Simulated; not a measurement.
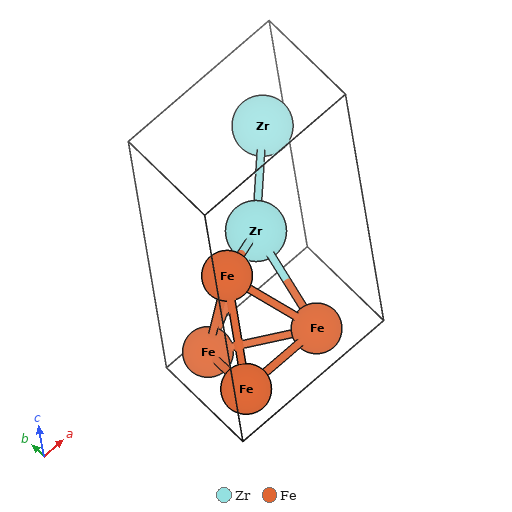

System: ZrFe₂, space group Fd-3m (No. 227). The picture shows the cell.

Starting cell:
```xyz
6
Lattice="0.0000 3.5435 3.5435 3.5435 0.0000 3.5435 3.5435 3.5435 0.0000" Properties=species:S:1:pos:R:3 pbc="T T T"
Zr    3.5435    3.5435    3.5435
Zr    5.3152    5.3152    5.3152
Fe    0.8859    0.8859    0.8859
Fe    0.8859    2.6576    2.6576
Fe    2.6576    2.6576    0.8859
Fe    2.6576    0.8859    2.6576
```

Input of one of the runs behind the figure:
```
crystal:
  lattice:
    - [0.0, 3.5435, 3.5435]
    - [3.5435, 0.0, 3.5435]
    - [3.5435, 3.5435, 0.0]
  atoms:
    - { symbol: Zr, position: [0.5, 0.5, 0.5] }
    - { symbol: Zr, position: [0.75, 0.75, 0.75] }
    - { symbol: Fe, position: [0.125, 0.125, 0.125], spin: 4.0 }
    - { symbol: Fe, position: [0.625, 0.125, 0.125], spin: 4.0 }
    - { symbol: Fe, position: [0.125, 0.125, 0.625], spin: 4.0 }
    - { symbol: Fe, position: [0.125, 0.625, 0.125], spin: 4.0 }
basis:
  ecutwfc: 420
kpoints:
  mp_grid: { grid: [10, 10, 10] }
hamiltonian:
  xc: pbe
scf:
  occupations: { method: gaussian, width: 0.1 }
  lower_state_search: "off"
output:
  forces: true
  stress: true
  eigenvalues: true
  populations: true
magnetization:
  spin_polarized: true
relax:
  adjacent_minimum: "off"
  f_tol: 0.01
  max_steps: 60
  cell: { stress_tol: 0.05 }
```

Command:
```bash
dft run input.yaml --threads 1 --pin off --max-ram 2560MiB --backend cpu --events-out ev --progress --plain --runs-dir out
```

Method: several magnetic starts of one crystal ranked with cell and atoms relaxed in each order, signs over the magnetic atoms (u up, d down); plane-wave DFT of a periodic cell. Level: PBE.

```json
{"setting": "cell charge", "value": "0 e"}
{"setting": "exact exchange fraction", "value": "0"}
{"setting": "dispersion correction", "value": "none"}
{"setting": "potentials", "value": "PAW default"}
{"setting": "wave cutoff", "value": "420 eV"}
{"setting": "k mesh", "value": "10x10x10"}
{"setting": "occupation rule", "value": "Gaussian"}
{"setting": "occupation width", "value": "0.1 eV"}
```

What does the calculation give for the energy above the lowest of each magnetic start? The cases: non-magnetic; ferromagnetic.

Among these starts the lowest is ferromagnetic; non-magnetic is 113 meV/atom higher.

```json
{"magnetic start": "non-magnetic", "energy above the lowest (meV/atom)": "113", "largest site moment (μB)": "0.000", "final order": "non-magnetic"}
{"magnetic start": "ferromagnetic", "energy above the lowest (meV/atom)": "0", "largest site moment (μB)": "1.894", "final order": "ferromagnetic"}
```

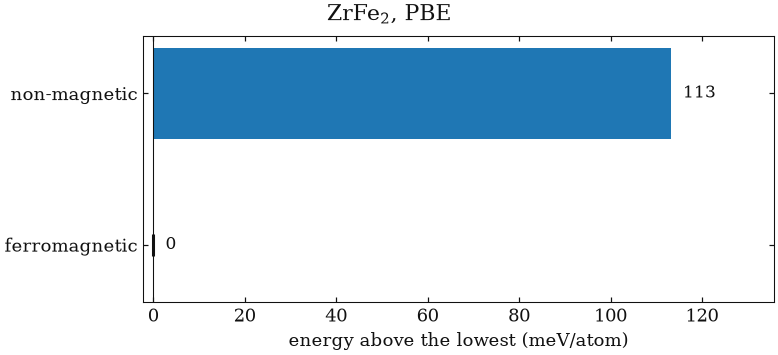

Time and hardware: of two timed runs behind this (PBE cell relaxation; inputs of 6 atoms), the shorter took 58 s of wall time and the longer 2.1 min, on one thread of Arm Neoverse V2. The hosts were shared with other jobs. The program was a development build.
